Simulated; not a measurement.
## Electronic structure of ScAlN$_{2}$ in real space

Input file:

```
crystal:
  lattice:
    - [-2.1748475949, 2.1748475949, 4.1732326356]
    - [2.1748475949, -2.1748475949, 4.1732326356]
    - [2.1748475949, 2.1748475949, -4.1732326356]
  atoms:
    - { symbol: Sc, position: [0.75, 0.25, 0.5] }
    - { symbol: Sc, position: [0.0, 0.0, 0.0] }
    - { symbol: Al, position: [0.25, 0.75, 0.5] }
    - { symbol: Al, position: [0.5, 0.5, 0.0] }
    - { symbol: "N", position: [0.4885064509, 0.9885064509, 0.5] }
    - { symbol: "N", position: [0.2614935491, 0.2614935491, 0.0] }
    - { symbol: "N", position: [0.0114935491, 0.5114935491, 0.5] }
    - { symbol: "N", position: [0.7385064509, 0.7385064509, 0.0] }
basis:
  ecutwfc: 420
kpoints:
  mp_grid: { grid: [8, 8, 8] }
hamiltonian:
  xc: pbesol
scf:
  occupations: { method: gaussian, width: 0.05 }
output:
  forces: true
  stress: true
  eigenvalues: true
  write_density: true
  write_potential: true
  elf: true
  volumetric_format: npy
```

Run with:

```sh
dft run input.yaml --threads 2 --pin off --max-ram 5120MiB --backend cpu --events-out ev --progress --plain --runs-dir out
```

Below, planes, directions and counts refer to the conventional cell (a = 4.35 Å, b = 4.35 Å, c = 8.35 Å, α = 90.00°, β = 90.00°, γ = 90.00°).

Space group I4₁/amd; a cell that goes back to a database of computed crystals (as listed there, or changed since), not necessarily the ambient phase.

Level of theory: DFT PBEsol, scalar-relativistic, plane waves, PAW.

Core electrons are frozen (PAW), and the valence fields are smoothed inside the atomic spheres.

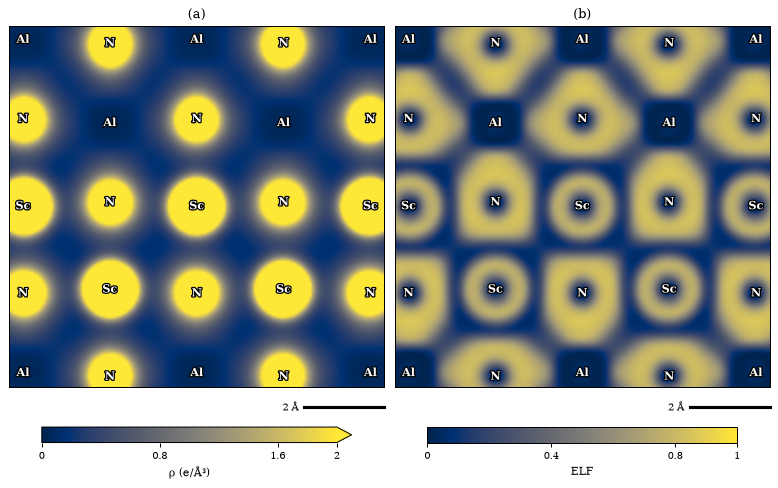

Figure 1. (a) valence electron density; (b) electron localisation function on the (100) plane of the conventional cell.

Question: What does the map show?

Answer: Atoms in the plane: Sc, Al and N.
Al–N (1.99 Å): the density is about 0.57 e/Å³ at the midpoint; the ELF peaks at about 0.85 in the valence shell of N, 0.7 Å from its nucleus, and is about 0.85 at the midpoint.
Sc–N (2.18 Å): the density is about 0.48 e/Å³ at the midpoint; the ELF peaks at about 0.85 in the valence shell of N, 0.7 Å from its nucleus, and is about 0.20 at the midpoint: no shared electron pair shows on this line.
Al–N (2.18 Å): the density is about 0.4 e/Å³ at the midpoint; the ELF peaks at about 0.80 in the valence shell of N, 0.7 Å from its nucleus, and is about 0.70 at the midpoint.
Between the atoms the lowest density in this plane is 0.15 e/Å³.
The features right at Sc lie inside the PAW spheres, where the map follows smoothed inner orbitals and isn't to be read closely.

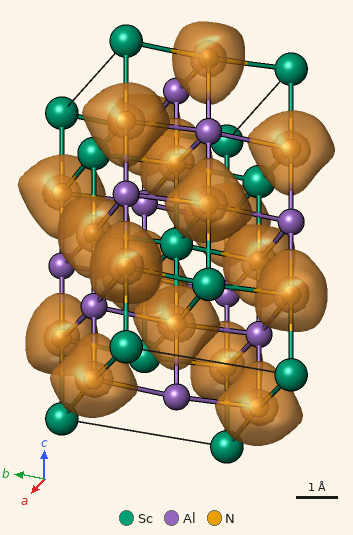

Figure 2. Isosurface of the electron localisation function at 0.7 (orange), seen at an oblique angle. Core shells and regions of very low density are left out. Sticks mark near contacts.

Question: Identify the bonds, lone pairs and shells in this picture.

Answer: The surface consists of eight regions on N in which the atom's valence shell and bonds are merged, counted in one cell of 16 atoms. Regions shared between cells count once.

Question: Does the calculation make it a metal, or give it a gap?

Answer: It is gapped, with a Kohn–Sham gap of 0.86 eV on the k-point mesh, an upper bound to the gap of this method.

Timing: the PBEsol single point behind this (8 atoms in its input) took 14 s of wall time on 2 threads of Intel Xeon at 2.5 GHz (Skylake/Cascade Lake), with a peak memory of 0.47 GiB. The host was shared, so the time is rough. The program was a development build.
